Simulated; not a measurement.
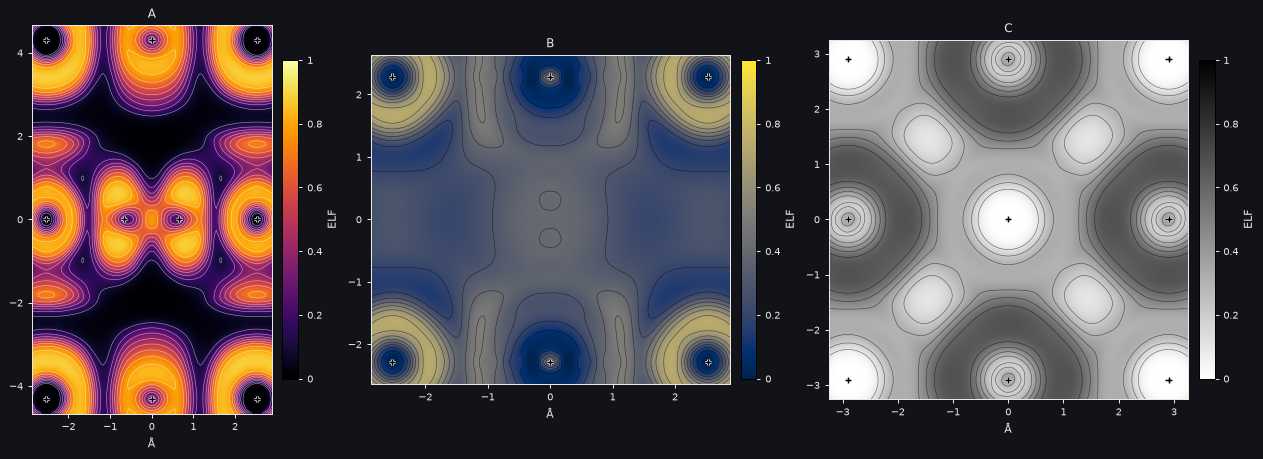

The electron localisation function of 3 systems, each on a plane through atoms (crosses mark nuclei in the plane).

Theory: DFT PBE, scalar-relativistic, plane waves, PAW.

System 1: TaGa₃, the (11̄0) plane of the conventional cell. Space group P6/mmm; a structure taken from a database or generated by program, which may or may not match a known phase.

System 2: BaZrO₃, the (110) plane of the conventional cell. Space group P4/mmm; a structure taken from a database or generated by program, which may or may not match a known phase; spin-polarised.

```cif
data_structure
_symmetry_space_group_name_H-M 'P 1'
_symmetry_Int_Tables_number 1
_cell_length_a 6.0993
_cell_length_b 6.0993
_cell_length_c 5.0607
_cell_angle_alpha 90.000
_cell_angle_beta 90.000
_cell_angle_gamma 90.000
_cell_volume 188.27
loop_
_atom_site_label
_atom_site_type_symbol
_atom_site_fract_x
_atom_site_fract_y
_atom_site_fract_z
_atom_site_occupancy
Ba1 Ba 0.00000 0.00000 0.00000 1
Zr1 Zr 0.50000 0.50000 0.00000 1
O1 O 0.00000 0.00000 0.50000 1
O2 O 0.50000 0.50000 0.63102 1
O3 O 0.50000 0.50000 0.36898 1
```

System 3: SnAs, the (001) plane of the conventional cell. Space group Fm-3m; a structure taken from a database or generated by program, which may or may not match a known phase; computed without spin polarisation.

```xyz
8
Lattice="5.8045 0.0000 0.0000 0.0000 5.8045 0.0000 0.0000 0.0000 5.8045" Properties=species:S:1:pos:R:3 pbc="T T T"
Sn    0.0000    0.0000    0.0000
Sn    2.9022    2.9022    0.0000
Sn    2.9022    0.0000    2.9022
Sn    0.0000    2.9022    2.9022
As    2.9022    0.0000    0.0000
As    0.0000    2.9022    0.0000
As    0.0000    0.0000    2.9022
As    2.9022    2.9022    2.9022
```

Which map belongs to which system?

Panel A is system 2, BaZrO₃: the plane holds Ba, Zr and O. O–O (1.33 Å): the ELF peaks at about 0.80 between the atoms. Panel B is system 1, TaGa₃: the plane holds Ta and Ga. Ta–Ga (2.53 Å): the ELF reaches about 0.50 near the midpoint. Panel C is system 3, SnAs: the plane holds Sn and As. Sn–As (2.90 Å): the ELF is about 0.50 at the midpoint.

Run times: 3 timed runs behind this (PBE cell relaxation; inputs of 2 to 5 atoms) took 27 s to 5.9 min of wall time each, on one thread of Arm Neoverse V2. Launch command: `dft run input.yaml --threads 1 --pin off --max-ram 2560MiB --backend cpu --events-out ev --progress --plain --runs-dir out`. The hosts were shared, and the program was a development build.
